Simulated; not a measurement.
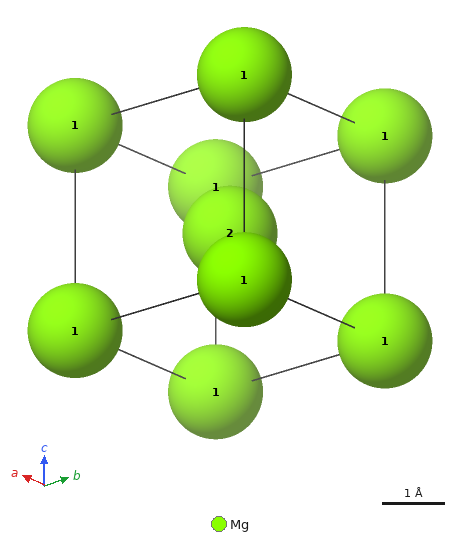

The starting point is solid Mg (set up in Im-3m). Style: spheres-only. Shown: the cell of the calculation, from a free direction.

The calculation used DFT PBE, scalar-relativistic, plane waves, PAW. Settings: plane-wave cutoff 420 eV; k-point mesh 14 × 14 × 14; occupations gaussian; smearing width 0.1 eV; no spin polarisation.

Change: Strain along c alone, −3.0 %, is applied. Symmetry leaves the atoms no freedom, so this is a single point.

> Predict the response.

It costs 2.5 meV per atom. The pressure goes from 0.0 to 1.1 GPa. All forces vanish by symmetry. Near-neighbour distances before and after: Mg–Mg 3.100 → 3.069 Å. The space group (tolerance 0.01 Å) goes from Im-3m (No. 229) to I4/mmm (No. 139).

Drawn alike, the variant:

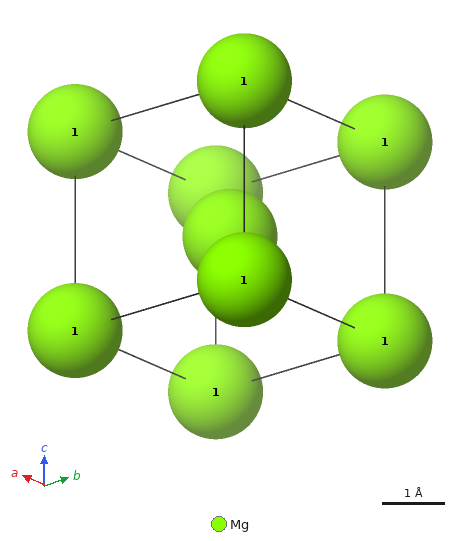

Time and hardware: of two of the runs behind this (PBE single point; inputs of 2 atoms), the shorter took 6.9 s of wall time and the longer 11 s, on one thread of Arm Neoverse N1. The hosts were shared, and the program was a development build.
